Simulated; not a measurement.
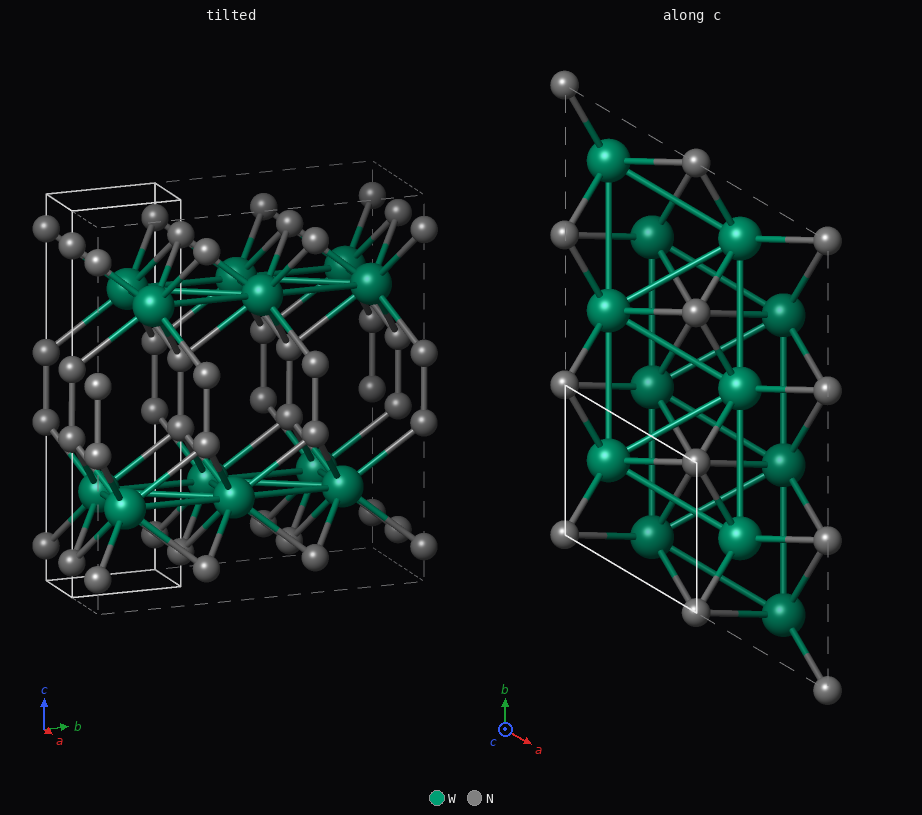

The image is a ball-and-stick drawing of a crystal, viewed slightly off an axis and along the c axis. One unit cell is drawn solid; the view covers 2×3×1 cells.

WN$_{2}$, a = 2.92 Å, b = 2.86 Å, c = 7.75 Å, α = 90.00°, β = 90.00°, γ = 120.66°.

Setup: unnamed code, DFT, r2SCAN, plane waves, PAW; an energy cutoff of 500 eV, Brillouin-zone sampling on a 12×12×4 mesh, no spin polarisation.

What is the electronic character?

Answer. A semiconductor at this level, with a gap of 1.40 eV, indirect; the smallest direct gap is 1.95 eV.

What is the pressure at this volume?

Answer. The computed pressure is 9.5 GPa (compressed: it would expand). The stress isn't hydrostatic: its largest component is 17.1 GPa in size.

The model was built from a structure listed in the Materials Project. The cell was then strained or its atoms displaced on purpose. It was run through an electronic-structure code as a DFT input.

At this level of theory the run's own cell isn't at rest (compressed, at 10 GPa), so its distances can differ from those at equilibrium, the more so the softer the solid.

The r2SCAN single point behind this (6 atoms in its input) took 11 s of wall time on 4 threads of Arm Neoverse V1, with a peak memory of 0.63 GiB. The command was `dft run input.yaml --threads 4 --pin off --max-ram 4608MiB --backend cpu --events-out ev --progress --plain --runs-dir out`. The host was shared, and the program was a development build.
